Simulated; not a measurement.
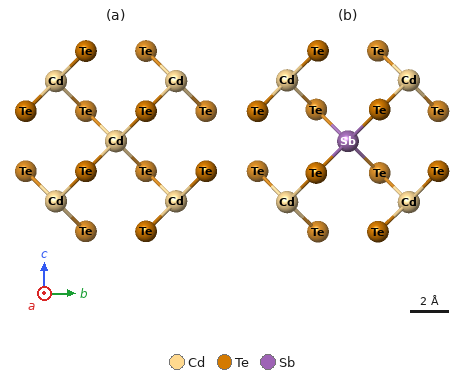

Left: perfect CdTe. Right: the same region with one point defect, after relaxing the atoms in a supercell of 54 sites. The picture is a ball-and-stick view of the atoms within 5.4 Å of one point, in a slice 3.4 Å thick across the line of sight, seen along the a axis.

These are results of DFT, PBE, plane-wave PAW, default files, scalar-relativistic, not measurements. (plane-wave cutoff 420 eV; k-point mesh 2 × 2 × 2; occupations fermi dirac; smearing width 0.01 eV; no spin polarisation) A uniform background neutralises the charged cell. The axes drawn are those of the host's conventional cell.

Question: What kind of defect was made?

Answer: A cadmium atom is replaced by antimony.

The charge state of the cell is +1.

Question: What does the relaxation do around it?

Answer: In the host the Cd atom has 4 Te at 2.78 Å; the Sb atom ends with 4 Te at 2.93 Å. Of the host's atoms, a tellurium atom moves furthest from its site, by 0.15 Å. Relaxing the atoms from the host's sites lowers the energy by 0.44 eV.

Limits of the set-up: the cell is charged, on a uniform background, and energies carry no finite-size correction.

A run of the calculation behind this (54 atoms in its input) took 7.2 min (wall time) on 4 threads of Arm Neoverse V1, with a peak memory of 6.2 GiB. Command: `dft run input.yaml --threads 4 --pin off --max-ram 10240MiB --backend cpu --events-out ev --progress --plain --runs-dir out`. The machine was shared, and the program was a development build.
